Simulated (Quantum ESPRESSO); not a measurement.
## ZrO2: fields calculation (part 1 of 2)

The run: fields calculation of ZrO2 (P2₁/c, 12 atoms in the cell). Method and program: Kohn-Sham DFT of a periodic cell, vdW-DF3-opt2, SSSP 1.3 efficiency PBE, no spin polarisation (Quantum ESPRESSO 7.5).

The structure derives from an entry of the Crystallography Open Database.

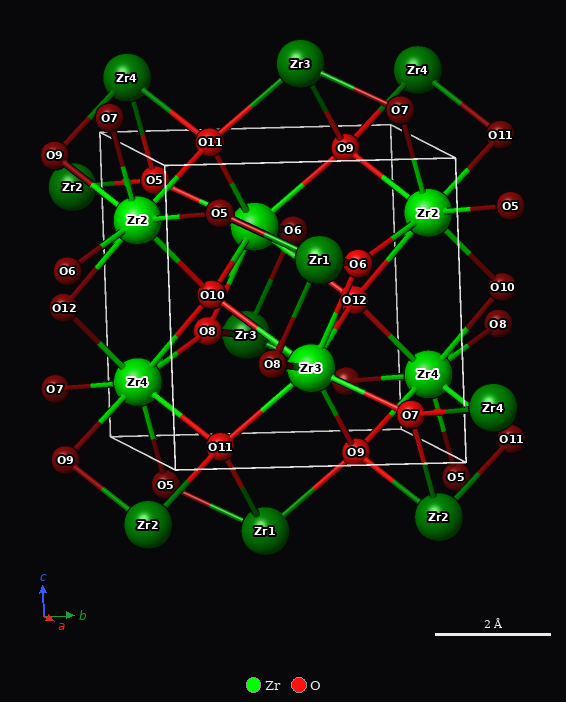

The structure as given in the input (ball-and-stick view of the cell of the calculation, seen slightly off an axis; neighbours outside the cell are drawn fainter; atoms are numbered from 1 in the order of the input). An atom can appear more than once, as a periodic image. Near neighbours in the periodic cell (some may lie outside the picture): Zr has 7 O at 2.05 to 2.27 Å; O has 3 Zr at 2.05 to 2.16 Å; O has 4 Zr at 2.15 to 2.27 Å.

## Results in brief

| quantity | value |
| --- | --- |
| outcome | converged |
| space group (tolerance 0.01 Å) | P2₁/c (14) |
| electrons treated | 96 |
| free energy | −9949.2271 eV |
| gap on the k-point mesh | 3.73 eV |
| pressure | 0.99 GPa |
| largest force (length of the vector) | 0.136 eV/Å |
| hardware | 1 thread of Intel Xeon @ 2.80GHz (Skylake/Cascade Lake), 24 GiB of memory available, shared host |
| wall time | 6.6 min |
| peak memory | 0.64 GiB |

Further notes kept with the run: potentials made for another functional. Notes on the run: negative rho. Points of doubt noted for this run: potentials made for another functional.

## Input file
```
&CONTROL
  calculation = 'scf'
  prefix = 'pwscf'
  outdir = './tmp'
  pseudo_dir = './pseudo'
  tprnfor = .true.
  tstress = .true.
  disk_io = 'low'
/
&SYSTEM
  ibrav = 0
  nat = 12
  ntyp = 2
  ecutwfc = 55
  ecutrho = 440
  nbnd = 62
  input_dft = 'vdw-df3-opt2'
  occupations = 'fixed'
/
&ELECTRONS
  conv_thr = 2.4d-09
  electron_maxstep = 120
  mixing_beta = 0.5
/
ATOMIC_SPECIES
Zr    91.2240 Zr_pbe_v1.uspp.F.UPF
O     15.9990 O.pbe-n-kjpaw_psl.0.1.UPF
CELL_PARAMETERS angstrom
   5.1487000000    0.0000000000    0.0000000000
   0.0000000000    5.2023000000    0.0000000000
  -0.8477618041    0.0000000000    5.2551587544
ATOMIC_POSITIONS crystal
Zr     0.2762000000    0.4603000000    0.7090000000
Zr     0.7238000000    0.9603000000    0.7910000000
Zr     0.7238000000    0.5397000000    0.2910000000
Zr     0.2762000000    0.0397000000    0.2090000000
O      0.0694000000    0.1685000000    0.8463000000
O      0.9306000000    0.6685000000    0.6537000000
O      0.9306000000    0.8315000000    0.1537000000
O      0.0694000000    0.3315000000    0.3463000000
O      0.4490000000    0.7441000000    0.9792000000
O      0.5510000000    0.2441000000    0.5208000000
O      0.5510000000    0.2559000000    0.0208000000
O      0.4490000000    0.7559000000    0.4792000000
K_POINTS automatic
3 3 3 0 0 0
```

## File pp_density.in
```
&INPUTPP
  prefix = 'pwscf'
  outdir = './tmp'
  filplot = 'density.dat'
  plot_num = 0
/
&PLOT
  nfile = 1
  filepp(1) = 'density.dat'
  iflag = 3
  output_format = 6
  fileout = 'density.cube'
/
```

## File pp_potential.in
```
&INPUTPP
  prefix = 'pwscf'
  outdir = './tmp'
  filplot = 'potential.dat'
  plot_num = 11
/
&PLOT
  nfile = 1
  filepp(1) = 'potential.dat'
  iflag = 3
  output_format = 6
  fileout = 'potential.cube'
/
```

## File pp_potential_ks.in
```
&INPUTPP
  prefix = 'pwscf'
  outdir = './tmp'
  filplot = 'potential_ks.dat'
  plot_num = 1
/
&PLOT
  nfile = 1
  filepp(1) = 'potential_ks.dat'
  iflag = 3
  output_format = 6
  fileout = 'potential_ks.cube'
/
```

Launch command:
```bash
OMP_NUM_THREADS=1 pw.x -in pw.in > pw.out
OMP_NUM_THREADS=1 pp.x -in pp_density.in > pp_density.out
OMP_NUM_THREADS=1 pp.x -in pp_potential.in > pp_potential.out
OMP_NUM_THREADS=1 pp.x -in pp_potential_ks.in > pp_potential_ks.out
```

## What the program printed
```
This program is part of the open-source Quantum ESPRESSO suite
     for quantum simulation of materials; please cite
         "P. Giannozzi et al., J. Phys.:Condens. Matter 21 395502 (2009);
         "P. Giannozzi et al., J. Phys.:Condens. Matter 29 465901 (2017);
         "P. Giannozzi et al., J. Chem. Phys. 152 154105 (2020);
          URL
     in publications or presentations arising from this work. More details at

     file O.pbe-n-kjpaw_psl.0.1.UPF: wavefunction(s)  2P renormalized

     IMPORTANT: XC functional enforced from input :
     Exchange-correlation= VDW-DF3-OPT2
                           (   1   4  46   0   4   0   0)
     Any further DFT definition will be discarded
     Please, verify this is what you really want

     Message from routine setup:
     using ibrav=0 with symmetry is DISCOURAGED, use correct ibrav instead

     G-vector sticks info
     --------------------
     sticks:   dense  smooth     PW     G-vecs:    dense   smooth      PW
     Sum        3349    1675    469               148037    52381    7643

     Using Slab Decomposition

     bravais-lattice index     =            0
     lattice parameter (alat)  =       9.7296  a.u.
     unit-cell volume          =     949.8946 (a.u.)^3
     number of atoms/cell      =           12
     number of atomic types    =            2
     number of electrons       =        96.00
     number of Kohn-Sham states=           62
     kinetic-energy cutoff     =      55.0000  Ry
     charge density cutoff     =     440.0000  Ry
     scf convergence threshold =      2.4E-09
     mixing beta               =       0.5000
     number of iterations used =            8  plain     mixing
     Exchange-correlation= VDW-DF3-OPT2
                           (   1   4  46   0   4   0   0)

     celldm(1)=   9.729633  celldm(2)=   0.000000  celldm(3)=   0.000000
     celldm(4)=   0.000000  celldm(5)=   0.000000  celldm(6)=   0.000000

     crystal axes: (cart. coord. in units of alat)
               a(1) = (   1.000000   0.000000   0.000000 )
               a(2) = (   0.000000   1.010410   0.000000 )
               a(3) = (  -0.164656   0.000000   1.020677 )

     reciprocal axes: (cart. coord. in units 2 pi/alat)
               b(1) = (  1.000000 -0.000000  0.161320 )
               b(2) = (  0.000000  0.989697 -0.000000 )
               b(3) = (  0.000000  0.000000  0.979742 )

     PseudoPot. # 1 for Zr read from file:
     Zr_pbe_v1.uspp.F.UPF
     Pseudo is Ultrasoft + core correction, Zval = 12.0
     Generated by new atomic code, or converted to UPF format
     Using radial grid of  887 points,  6 beta functions with:
                l(1) =   0
                l(2) =   0
                l(3) =   1
                l(4) =   1
                l(5) =   2
                l(6) =   2
     Q(r) pseudized with  6 coefficients,  rinner =    1.200   1.200   1.200
                                                       1.200   1.200

     PseudoPot. # 2 for O  read from file:
     O.pbe-n-kjpaw_psl.0.1.UPF
     Pseudo is Projector augmented-wave + core cor, Zval =  6.0
     Generated using "atomic" code by A. Dal Corso  v.5.0.99 svn rev. 10869
     Shape of augmentation charge: BESSEL
     Using radial grid of 1095 points,  4 beta functions with:
                l(1) =   0
                l(2) =   0
                l(3) =   1
                l(4) =   1
     Q(r) pseudized with 0 coefficients

     atomic species   valence    mass     pseudopotential
     Zr               12.00    91.22400     Zr( 1.00)
     O                 6.00    15.99900     O ( 1.00)

      4 Sym. Ops., with inversion, found ( 2 have fractional translation)

   Cartesian axes

     site n.     atom                  positions (alat units)
         1        Zr     tau(   1) = (   0.1594592   0.4650919   0.7236599  )
         2        Zr     tau(   2) = (   0.5935575   0.9702971   0.8073554  )
         3        Zr     tau(   3) = (   0.6758852   0.5453185   0.2970170  )
         4        Zr     tau(   4) = (   0.2417870   0.0401133   0.2133215  )
         5        O      tau(   5) = (  -0.0699480   0.1702542   0.8637988  )
         6        O      tau(   6) = (   0.8229647   0.6754593   0.6672164  )
         7        O      tau(   7) = (   0.9052924   0.8401562   0.1568780  )
         8        O      tau(   8) = (   0.0123798   0.3349510   0.3534604  )
         9        O      tau(   9) = (   0.2877693   0.7518464   0.9994467  )
        10        O      tau(  10) = (   0.4652474   0.2466412   0.5315685  )
        11        O      tau(  11) = (   0.5475752   0.2585640   0.0212301  )
        12        O      tau(  12) = (   0.3700971   0.7637692   0.4891083  )

     number of k points=    10
                       cart. coord. in units 2pi/alat
        k(    1) = (   0.0000000   0.0000000   0.0000000), wk =   0.0740741
        k(    2) = (   0.0000000   0.0000000   0.3265807), wk =   0.1481481
        k(    3) = (   0.0000000   0.3298990   0.0000000), wk =   0.1481481
        k(    4) = (   0.0000000   0.3298990   0.3265807), wk =   0.2962963
        k(    5) = (   0.3333333   0.0000000   0.0537733), wk =   0.1481481
        k(    6) = (   0.3333333   0.0000000   0.3803540), wk =   0.1481481
        k(    7) = (   0.3333333   0.0000000  -0.2728074), wk =   0.1481481
        k(    8) = (   0.3333333   0.3298990   0.0537733), wk =   0.2962963
        k(    9) = (   0.3333333   0.3298990   0.3803540), wk =   0.2962963
        k(   10) = (   0.3333333   0.3298990  -0.2728074), wk =   0.2962963

     Dense  grid:   148037 G-vectors     FFT dimensions: (  72,  72,  72)

     Smooth grid:    52381 G-vectors     FFT dimensions: (  45,  48,  48)

     Check: negative core charge=   -0.000001

     Initial potential from superposition of free atoms

     starting charge      95.9914, renormalised to      96.0000

     negative rho (up, down):  2.430E-01 0.000E+00

     %%%%%%%%%%%%%%%%%%%%%%%%%%%%%%%%%%%%%%%%%%%%%%%%%%%%%%%%%%%%%%%%%%%%%%%%
     %                                                                      %
     % You are using vdW-DF, which was implemented by the Thonhauser group. %
     % Please cite the following two papers that made this development      %
     % possible and the two reviews that describe the various versions:     %
     %                                                                      %
     %   T. Thonhauser et al., PRL 115, 136402 (2015).                      %
     %   T. Thonhauser et al., PRB 76, 125112 (2007).                       %
     %   K. Berland et al., Rep. Prog. Phys. 78, 066501 (2015).             %
     %   D.C. Langreth et al., J. Phys.: Condens. Matter 21, 084203 (2009). %
     %                                                                      %
     % If you are calculating stress with vdW-DF, please also cite:         %
     %                                                                      %
     %   R. Sabatini et al., J. Phys.: Condens. Matter 24, 424209 (2012).   %
     %                                                                      %
     %%%%%%%%%%%%%%%%%%%%%%%%%%%%%%%%%%%%%%%%%%%%%%%%%%%%%%%%%%%%%%%%%%%%%%%%

     %%%%%%%%%%%%%%%%%%%%%%%%%%%%%%%%%%%%%%%%%%%%%%%%%%%%%%%%%%%%%%%%%%%%%%%%
     %                                                                      %
     %  vdW-DF NEWS:                                                        %
     %                                                                      %
     %  * vdW-DF3 is now available. DOI: 10.1021/acs.jctc.0c00471           %
     %    use with input_dft = 'vdW-DF3-opt1' or 'vdW-DF3-opt2'             %
     %                                                                      %
     %  * Unscreened and range-separated hybrid vdW-DF-cx functionals       %
     %    DOI: 10.1063/1.4986522 and 10.1088/1361-648X/ac2ad2               %
     %    use with input_dft = 'vdW-DF-cx0'    and 'vdW-DF-ahcx'            %
     %  * Unscreened and range-separated hybrid vdW-DF2-b86r functionals    %
     %    DOI: 10.1063/1.4986522 and DOI: 10.1103/PhysRevX.12.041003        %
     %    use with input_dft = 'vdW-DF2-br0' and 'vdW-DF2-ahbr'             %
     %                                                                      %
     %%%%%%%%%%%%%%%%%%%%%%%%%%%%%%%%%%%%%%%%%%%%%%%%%%%%%%%%%%%%%%%%%%%%%%%%

     Starting wfcs are   84 randomized atomic wfcs

     Self-consistent Calculation

     iteration #  1     ecut=    55.00 Ry     beta= 0.50
     Davidson diagonalization with overlap
     ethr =  1.00E-02,  avg # of iterations =  2.0

     negative rho (up, down):  2.500E-01 0.000E+00

     total energy              =    -729.49597863 Ry
     estimated scf accuracy    <       4.48739291 Ry

     iteration #  2     ecut=    55.00 Ry     beta= 0.50
     Davidson diagonalization with overlap
     ethr =  4.67E-03,  avg # of iterations =  3.3

     negative rho (up, down):  2.526E-01 0.000E+00

     total energy              =    -730.81055577 Ry
     estimated scf accuracy    <       2.26375931 Ry

     iteration #  3     ecut=    55.00 Ry     beta= 0.50
     Davidson diagonalization with overlap
     ethr =  2.36E-03,  avg # of iterations =  2.0

     negative rho (up, down):  2.552E-01 0.000E+00

     total energy              =    -731.23859473 Ry
     estimated scf accuracy    <       0.04653799 Ry

     iteration #  4     ecut=    55.00 Ry     beta= 0.50
     Davidson diagonalization with overlap
     ethr =  4.85E-05,  avg # of iterations =  5.9

     negative rho (up, down):  2.581E-01 0.000E+00

     total energy              =    -731.25057504 Ry
     estimated scf accuracy    <       0.02436983 Ry

     iteration #  5     ecut=    55.00 Ry     beta= 0.50
     Davidson diagonalization with overlap
     ethr =  2.54E-05,  avg # of iterations =  3.0

     negative rho (up, down):  2.583E-01 0.000E+00

     total energy              =    -731.25451246 Ry
     estimated scf accuracy    <       0.00090013 Ry

     iteration #  6     ecut=    55.00 Ry     beta= 0.50
     Davidson diagonalization with overlap
     ethr =  9.38E-07,  avg # of iterations =  7.0

     negative rho (up, down):  2.585E-01 0.000E+00

     total energy              =    -731.25463336 Ry
     estimated scf accuracy    <       0.00020600 Ry

     iteration #  7     ecut=    55.00 Ry     beta= 0.50
     Davidson diagonalization with overlap
     ethr =  2.15E-07,  avg # of iterations =  2.6

     negative rho (up, down):  2.584E-01 0.000E+00

     total energy              =    -731.25469591 Ry
     estimated scf accuracy    <       0.00005934 Ry

     iteration #  8     ecut=    55.00 Ry     beta= 0.50
     Davidson diagonalization with overlap
     ethr =  6.18E-08,  avg # of iterations =  2.0

     negative rho (up, down):  2.584E-01 0.000E+00

     total energy              =    -731.25469878 Ry
     estimated scf accuracy    <       0.00000677 Ry

     iteration #  9     ecut=    55.00 Ry     beta= 0.50
     Davidson diagonalization with overlap
     ethr =  7.05E-09,  avg # of iterations =  3.6

     negative rho (up, down):  2.584E-01 0.000E+00

     total energy              =    -731.25470118 Ry
     estimated scf accuracy    <       0.00000144 Ry

     iteration # 10     ecut=    55.00 Ry     beta= 0.50
     Davidson diagonalization with overlap
     ethr =  1.50E-09,  avg # of iterations =  2.0

     negative rho (up, down):  2.585E-01 0.000E+00

     total energy              =    -731.25470126 Ry
     estimated scf accuracy    <       0.00000023 Ry

     iteration # 11     ecut=    55.00 Ry     beta= 0.50
     Davidson diagonalization with overlap
     ethr =  2.38E-10,  avg # of iterations =  2.7

     negative rho (up, down):  2.585E-01 0.000E+00

     total energy              =    -731.25470128 Ry
     estimated scf accuracy    <       0.00000002 Ry

     iteration # 12     ecut=    55.00 Ry     beta= 0.50
     Davidson diagonalization with overlap
     ethr =  1.80E-11,  avg # of iterations =  3.2

     negative rho (up, down):  2.585E-01 0.000E+00

     End of self-consistent calculation

          k = 0.0000 0.0000 0.0000 (  6573 PWs)   bands (ev):

   -36.9714 -36.9091 -36.9008 -36.9008 -15.6463 -15.5855 -15.5801 -15.2345
   -15.1526 -15.0975 -15.0399 -15.0059 -14.9716 -14.9332 -14.8923 -14.8186
    -7.0350  -6.0426  -5.8784  -5.7878  -5.2211  -5.1399  -4.9290  -4.8245
     5.4262   5.4336   5.9164   6.0425   6.0606   6.3942   7.2588   7.4197
     7.6766   7.8736   7.9275   7.9786   8.5834   8.6282   8.6758   8.7160
     8.8322   9.2783   9.3667   9.6472   9.8700   9.9662  10.2512  10.4668
    14.4480  14.8287  15.0803  15.3660  15.4569  15.8483  15.9572  16.2825
    16.3092  16.8779  16.8797  17.0232  17.2581  17.4436

          k = 0.0000 0.0000 0.3266 (  6560 PWs)   bands (ev):

   -36.9556 -36.9240 -36.9016 -36.9011 -15.5461 -15.4956 -15.4331 -15.3215
   -15.2990 -15.0926 -15.0254 -15.0247 -14.9902 -14.9535 -14.9228 -14.9143
    -6.6221  -5.9251  -5.8799  -5.8254  -5.3057  -5.2248  -5.1323  -4.9540
     5.6910   5.9209   6.0847   6.2974   6.6740   6.8109   6.9296   7.1460
     7.2064   7.7980   7.8473   7.9893   8.1433   8.2850   8.5435   8.7063
     8.9920   9.0539   9.2189   9.4912   9.8573   9.9012   9.9345  10.1196
    14.5669  14.7908  14.8933  15.1763  15.8561  15.8654  16.3080  16.3478
    16.4998  16.5431  17.0870  17.3722  17.7713  17.9121

          k = 0.0000 0.3299 0.0000 (  6531 PWs)   bands (ev):
```
